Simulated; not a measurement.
## Energy of WS2 along a strain of the cell

System: WS2 (Cm, 3 atoms in the cell).
Method: DFT PBEsol, scalar-relativistic, plane waves, PAW, no spin polarisation.

The 6 runs differ only in the geometry, by a strain of the cell at fixed fractional positions. Against run 4, the strain is εyy = η. The structure derives from an entry of the Crystallography Open Database.

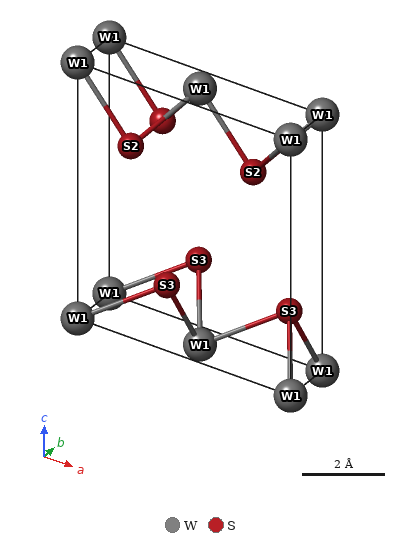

Figure 1. The structure of run 4 (ball-and-stick view of the cell 2 times as large as that of the calculation, set on its symmetry axes, seen slightly off an axis; atoms are numbered from 1 in the order of the input).

**Input of run 4**
```yaml
crystal:
  lattice:
    - [1.5790003843, 0.945822658, 6.16333]
    - [-1.5790003843, 0.945822658, 6.16333]
    - [0.0, -1.8916453161, 6.16333]
  atoms:
    - { symbol: W, position: [0.0, 0.0, 0.0] }
    - { symbol: S, position: [0.7503, 0.7503, 0.7503] }
    - { symbol: S, position: [0.581, 0.581, 0.581] }
basis:
  ecutwfc: 650.0
kpoints:
  mp_grid: { grid: [12, 12, 12] }
hamiltonian:
  xc: pbesol
scf:
  occupations: { method: gaussian, width: 0.05 }
output:
  forces: true
  stress: true
  eigenvalues: true
```

Command:
```bash
dft run input.yaml --threads 1 --pin off --max-ram 2560MiB --backend cpu --events-out ev --progress --plain --runs-dir out
```

Run 3 differs from it as follows:
```diff
-    - [1.5790003843, 0.945822658, 6.16333]
-    - [-1.5790003843, 0.945822658, 6.16333]
-    - [0.0, -1.8916453161, 6.16333]
+    - [1.5790003843, 0.8432635746, 6.16333]
+    - [-1.5790003843, 0.8432635746, 6.16333]
+    - [0.0, -1.6865271493, 6.16333]
```

**Results, with one run withheld**

| run | strain parameter η (%) | free energy per atom, from the lowest run given (meV) | pressure (GPa) | gap on the mesh (eV) |
| --- | --- | --- | --- | --- |
| 1 | −18.0723 | 476.92 | 40.36 | 1.21 |
| 2 | −14.4578 | 229.73 | 26.25 | 1.15 |
| 3 | −10.8434 | ? | ? | ? |
| 4 | 0.0000 | 0.00 | −6.01 | 0.94 |
| 5 | 7.2289 | 144.33 | −13.41 | 0.65 |
| 6 | 10.8434 | 248.48 | −15.90 | 0.58 |

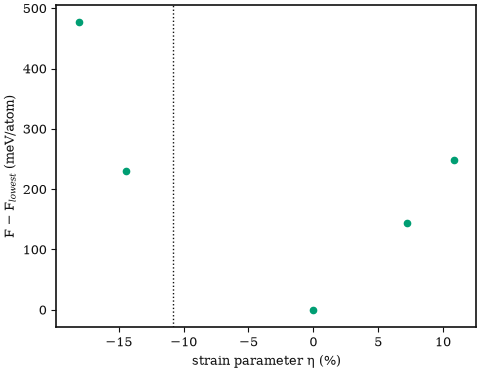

Figure 2. Free energy per atom of the runs given; the dotted line marks run 3.

Fit the runs given and predict run 3.

A cubic polynomial in the coordinate, fitted to the 5 runs given, misses them by at most 3.90 meV per atom. With x = η + 2.8916, it reads F = −28.158 + 4.033 x + 1.7751 x² − 0.044606 x³ (meV per atom). At run 3 it gives 74.44 meV per atom, and the run itself gives 75.40. The fit has its minimum at η = −3.9827 %. The gap on the mesh goes, without turning, from 1.21 eV in run 1 to 0.58 eV in run 6; run 3 has 1.06 eV. These are gaps of this functional on this mesh, which can miss the band edges; they aren't the measured gap.

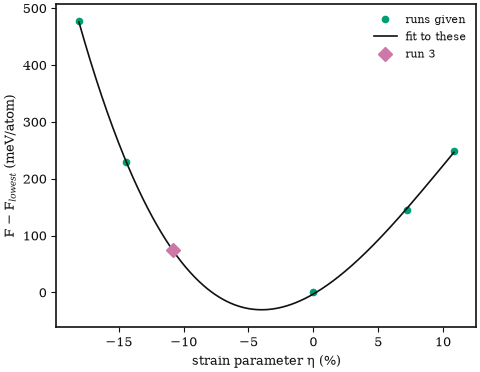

Figure 3. The fit and the withheld run.

**Output, shortened to warnings, some set-up lines, iterations and results (run 3)**
```
Basis set: ecut = 650 eV, 1863 PW (Γ), FFT grids on a1−a3, a2−a3, a3, exchange–correlation on 50×50×108 points (8 copies of the dense FFT grid, shifted against one another)
Symmetry: 2 space group operations
k-points: 476 of 1728 (time reversal used)
Initial density: superposition of atomic densities (neutral atoms: chi_scale 0, normalization atom), corrected by the library's trained network
[...]
SCF iter   1: F=—  HF=-12028.775297 eV  |F-HF|=—  |Δ(HF+E_count)|=         —  Δρ=9.18e-3  dr2=6.01e-2  ethr=1.77e-3  ⟨swp⟩=6.0  Hψ=48791  notcnv=0
SCF iter   2: F=—  HF=-12028.790272 eV  |F-HF|=—  |Δ(HF+E_count)|=   1.50e-2  Δρ=9.39e-3  dr2=1.51e-1  ethr=2.31e-4  ⟨swp⟩=3.1  Hψ=18985  notcnv=0  recentre
SCF iter   3: F=—  HF=-12028.766792 eV  |F-HF|=—  |Δ(HF+E_count)|=   2.35e-2  Δρ=4.28e-3  dr2=8.64e-3  ethr=2.31e-4  ⟨swp⟩=3.0  Hψ=14377  notcnv=0
SCF iter   4: F=—  HF=-12028.767312 eV  |F-HF|=—  |Δ(HF+E_count)|=   5.20e-4  Δρ=1.28e-3  dr2=2.58e-4  ethr=3.32e-5  ⟨swp⟩=2.3  Hψ=12175  notcnv=0
SCF iter   5: F=—  HF=-12028.767592 eV  |F-HF|=—  |Δ(HF+E_count)|=   2.79e-4  Δρ=2.49e-4  dr2=1.76e-5  ethr=9.93e-7  ⟨swp⟩=2.1  Hψ=11884  notcnv=0
SCF iter   6: F=—  HF=-12028.767603 eV  |F-HF|=—  |Δ(HF+E_count)|=   1.15e-5  Δρ=1.20e-4  dr2=2.42e-5  ethr=6.76e-8  ⟨swp⟩=2.2  Hψ=13096  notcnv=0
SCF iter   7: F=—  HF=-12028.767599 eV  |F-HF|=—  |Δ(HF+E_count)|=   3.82e-6  Δρ=2.39e-5  dr2=1.32e-7  ethr=6.76e-8  ⟨swp⟩=2.0  Hψ=10896  notcnv=0
SCF iter   8: F=-12028.767599 eV  HF=-12028.767599 eV  |F-HF|=5.85e-9  |Δ(HF+E_count)|=   1.42e-7  Δρ=4.84e-6  dr2=6.05e-9  ethr=3.85e-10  ⟨swp⟩=6.7  Hψ=41238  notcnv=0
SCF 1 converged in 8 iterations: F = -12028.767599 eV  dr2 = 6.05e-9
SCF converged after 8 iterations
Free energy (F): -12028.767599 eV
Harris-Foulkes:  -12028.767599 eV  (|F-HF|=5.85e-9)
Internal energy: -12028.767599 eV  (E = F + TS)
E sigma→0 (E₀):  -12028.767599 eV
Fermi energy:    13.260339 eV
--- Per-component energies (eV) ---
  E_band       = -157.739459
  E_kinetic    = 674.825533
  E_local      = -1766.217598  (includes V_loc(G=0)·N_el)
  E_nonlocal   = 60.860443
  E_hartree    = 714.791663
  E_xc         = -461.680170
  E_vxc        = -418.864218  (∫ρ·V_xc dr)
  E_paw        = -9605.031292  (= ΣΔE_a)
  E_vpaw       = -137.927755  (= ΣTr[D̂ρ^β])
  E_aug_tail   = -0.000013  (compensation charges beyond the density's cutoff)
  E_ewald      = -1646.661857
  E_core_change = 0.345691  (= ΣΔE_core)
  E_smearing   = -0.000000  (= −TS)
  E_closure    = -0.000000  (closes the sum)
  Σ components = -12028.767599   (vs F -12028.767599, Δ=0.00e0)
--- Forces (eV/Å), atoms counted from 1 ---
  atom   1  W      0.00000000     0.90449360    -0.71780613
  atom   2  S      0.00000000    -0.48663030     1.28004078
  atom   3  S      0.00000000    -0.41786141    -0.56224062
  max |Σ_I F_I| component: 5.97e-6 eV/Å
--- Stress (GPa, compression-positive) ---
        7.088406      -0.000000      -0.000000
       -0.000000      27.464132      -0.631293
       -0.000000      -0.631293      10.624637
  P = ⅓ Tr σ = 15.0591 GPa (150.591 kbar)
```

Notes: Spin–orbit coupling is left out, which matters for W.

Run times: 6 timed runs behind this (PBEsol single point; inputs of 3 atoms) took 71 s to 1.8 min of wall time each (median 92 s), on one thread of Arm Neoverse V1. The hosts were shared, and the program was a development build.
